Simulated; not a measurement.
Given this structure:

```xyz
3
Lattice="3.2262 0.0000 0.0000 -1.6131 2.7940 0.0000 0.0000 0.0000 6.2738" Properties=species:S:1:pos:R:3 pbc="T T T"
Mo    0.0000    0.0000    0.0000
S     0.0000    1.8627    4.7266
S     1.6131    0.9313    1.5471
```

Question: Before looking at a picture, describe the arrangement of atoms.

Answer: This is MoS₂. It takes space group P-3m1 (No. 164) on a primitive hexagonal lattice. The prototype is cadmium iodide (CdI₂, 1T) type. One cell contains 1 Mo, 2 S, 3 atoms in all. The Mo atoms are each bonded to six S in a distorted octahedral arrangement at 2.42 Å. Around each S lie three Mo in a trigonal pyramidal arrangement at 2.42 Å. Some metal-metal contacts may not be counted. The contacts within bonding distance build MoS2 layers parallel to (001).

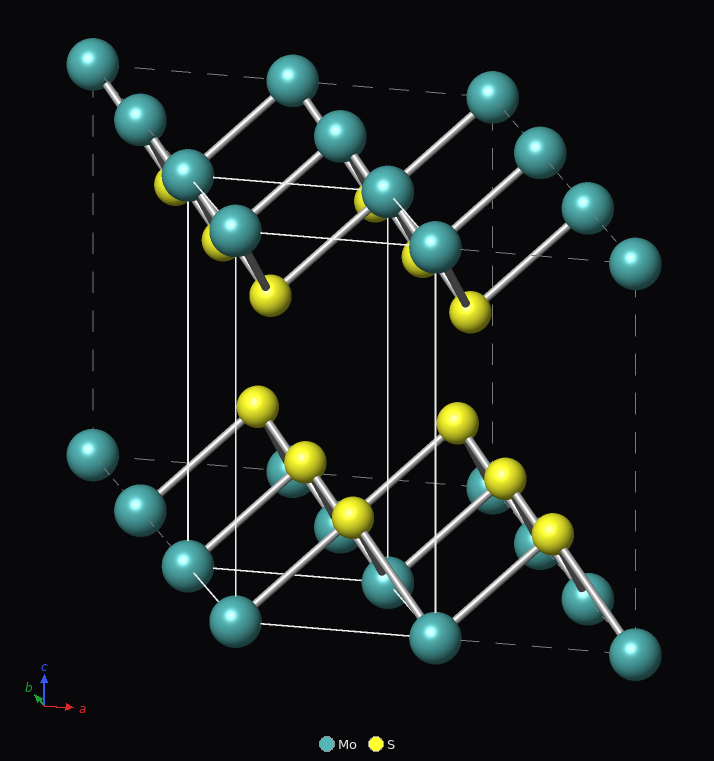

Crystal structure, ball-and-stick style, seen slightly off an axis. A block of 2×3×1 cells is shown, with one conventional unit cell in solid outline. Colours: molybdenum teal, sulfur yellow.

Starting structure: a structure listed in the Materials Project. Earlier steps of the study may have refined or changed the cell and positions. It was run through an electronic-structure code as a DFT input.

The r2SCAN single point behind this (3 atoms in its input) took 71 s on one thread of Intel Xeon at 2.5 GHz (Skylake/Cascade Lake), with a peak memory of 0.66 GiB. Launch command: `dft run input.yaml --threads 1 --pin off --max-ram 2560MiB --backend cpu --events-out ev --progress --plain --runs-dir out`. The host was shared with other jobs. The program was a development build.
